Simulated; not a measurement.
## TiRu: a failed or faulty run and its cure

System: TiRu (Pm-3m, 2 atoms in the cell).
Method of run 1: DFT, PBEsol, plane waves, PAW.

The structure derives from an entry of the Crystallography Open Database. Text and figures count atoms from 1; the logs count them from 0 in places.

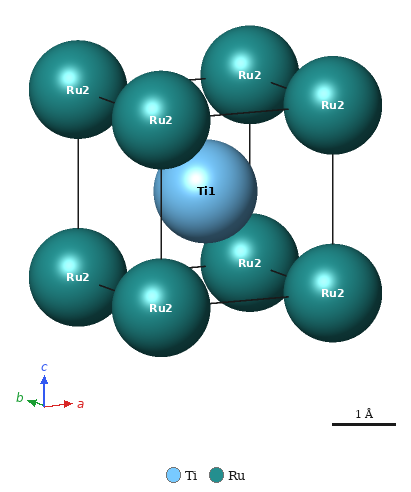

Fig. 1: The structure (spheres-only view of the cell of the calculation, seen at an oblique angle; atoms are numbered from 1 in the order of the input).

## The input, run 1
```yaml
crystal:
  lattice:
    - [3.0459749843, 0.0, 0.0]
    - [0.0, 3.0459749843, 0.0]
    - [0.0, 0.0, 3.0459749843]
  atoms:
    - { symbol: Ti, position: [0.5, 0.5, 0.5] }
    - { symbol: Ru, position: [0.0, 0.0, 0.0] }
basis:
  ecutwfc: 420
kpoints:
  mp_grid: { grid: [12, 12, 12] }
hamiltonian:
  xc: pbesol
scf:
  occupations: { method: gaussian, width: 0.15 }
  mixing_beta: 60
  max_iter: 50
output:
  forces: true
  eigenvalues: true
  stress: true
```

Launched with:
```bash
dft run input.yaml --threads 2 --pin off --max-ram 5120MiB --backend cpu --events-out ev --progress --plain --runs-dir out
```

Hardware: 2 threads of AMD EPYC (Zen 5), 16 GiB of memory available, shared host.

## Output (run 1)
```
Error: YAML parse error: error: line 17 column 3: unknown field `mixing_beta`, expected one of max_iter, algorithm, n_extra_bands, self_checks, convergence, lower_state_search, omitted_lower_state_checks, lower_solution_reach, mixing, occupations, eigensolver, initial_density, exx
  --> <input>:17:3
   |
15 | scf:
16 |   occupations: { method: gaussian, width: 0.15 }
17 |   mixing_beta: 60
   |   ^ unknown field `mixing_beta`, expected one of max_iter, algorithm, n_extra_bands, self_checks, convergence, lower_state_search, omitted_lower_state_checks, lower_solution_reach, mixing, occupations, eigensolver, initial_density, exx
18 |   max_iter: 50
19 | output:
   |
```

What should be changed in this input?

The input was spoiled on purpose: a keyword of another program (`scf.mixing_beta`). The program refused the input: “YAML parse error: error: line 17 column 3: unknown field `mixing_beta`, expected one of max_iter, algorithm, n_extra_bands, self_checks, convergence, lower_state_search, omitted_lower_state_checks, lower_solution_reach, mixing, occupations, eigensolver, initial_density, exx --> <input>:17:3 | 15 | scf: 16 | …”

A run of the same system that converges differs from this input as follows (lines with − go, lines with + come):
```diff
-  mixing_beta: 60
-  max_iter: 50
```

## Output, shortened to warnings, some set-up lines, iterations and results (run 2)
```
Basis set: ecut = 420 eV, 515 PW (Γ), exchange–correlation on 48×48×48 points (8 copies of the dense FFT grid, shifted against one another)
Symmetry: 48 space group operations
k-points: 84 of 1728
Initial density: superposition of atomic densities (neutral atoms: chi_scale 0, normalization atom), corrected by the library's trained network
[...]
SCF iter   1: F=—  HF=-8291.922101 eV  |F-HF|=—  |Δ(HF+E_count)|=         —  Δρ=9.50e-3  dr2=3.20e-2  ethr=1.77e-3  ⟨swp⟩=4.8  Hψ=6082  notcnv=0
SCF iter   2: F=—  HF=-8291.917668 eV  |F-HF|=—  |Δ(HF+E_count)|=   4.43e-3  Δρ=5.20e-3  dr2=1.20e-2  ethr=1.14e-4  ⟨swp⟩=1.3  Hψ=2207  notcnv=0
SCF iter   3: F=—  HF=-8291.916038 eV  |F-HF|=—  |Δ(HF+E_count)|=   1.63e-3  Δρ=8.40e-4  dr2=3.38e-4  ethr=4.27e-5  ⟨swp⟩=2.2  Hψ=1891  notcnv=0
SCF iter   4: F=—  HF=-8291.916017 eV  |F-HF|=—  |Δ(HF+E_count)|=   2.10e-5  Δρ=9.98e-5  dr2=1.99e-6  ethr=1.21e-6  ⟨swp⟩=2.0  Hψ=2106  notcnv=0
SCF iter   5: F=—  HF=-8291.916029 eV  |F-HF|=—  |Δ(HF+E_count)|=   1.19e-5  Δρ=6.69e-6  dr2=1.40e-8  ethr=7.12e-9  ⟨swp⟩=2.0  Hψ=2656  notcnv=0
SCF iter   6: F=-8291.916029 eV  HF=-8291.916029 eV  |F-HF|=1.11e-10  |Δ(HF+E_count)|=  3.42e-10  Δρ=5.93e-7  dr2=1.27e-10  ethr=5.01e-11  ⟨swp⟩=2.3  Hψ=4730  notcnv=0
SCF 1 converged in 6 iterations: F = -8291.916029 eV  dr2 = 1.27e-10
SCF converged after 6 iterations
Free energy (F): -8291.916029 eV
Harris-Foulkes:  -8291.916029 eV  (|F-HF|=1.11e-10)
Internal energy: -8291.910265 eV  (E = F + TS)
E sigma→0 (E₀):  -8291.913147 eV
Entropy (-TS):   -0.005764 eV (-2.882 meV/atom)
Fermi energy:    19.661445 eV
--- Per-component energies (eV) ---
  E_band       = -199.462701
  E_kinetic    = 790.037582
  E_local      = -2042.623252  (includes V_loc(G=0)·N_el)
  E_nonlocal   = 352.659524
  E_hartree    = 727.856244
  E_xc         = -288.036439
  E_vxc        = -362.656464  (∫ρ·V_xc dr)
  E_paw        = -4421.678200  (= ΣΔE_a)
  E_vpaw       = -392.592524  (= ΣTr[D̂ρ^β])
  E_aug_tail   = -0.000065  (compensation charges beyond the density's cutoff)
  E_ewald      = -3410.518340
  E_core_change = 0.392680  (= ΣΔE_core)
  E_smearing   = -0.005764  (= −TS)
  E_closure    = 0.000000  (closes the sum)
  Σ components = -8291.916029   (vs F -8291.916029, Δ=0.00e0)
--- Forces (eV/Å), atoms counted from 1 ---
  atom   1  Ti     0.00000000    -0.00000000     0.00000000
  atom   2  Ru     0.00000000    -0.00000000    -0.00000000
  max |Σ_I F_I| component: 5.72e-29 eV/Å
--- Stress (GPa, compression-positive) ---
        0.022130       0.000000       0.000000
        0.000000       0.022130       0.000000
        0.000000       0.000000       0.022130
  P = ⅓ Tr σ = 0.0221 GPa (0.221 kbar)
```

## The two runs side by side

| quantity | run 1 | run 2 |
| --- | --- | --- |
| outcome | refused | converged |
| free energy per atom (eV) | – | −4145.9580 |
| gap on the mesh (eV) | – | 0.00 |
| pressure (GPa) | – | 0.02 |
| volume per atom (Å³) | – | 14.13 |
| largest force (eV/Å) | – | 0.000 |
| SCF iterations | – | 6 |
| irreducible k-points | – | 84 |
| plane waves at Γ | – | 515 |
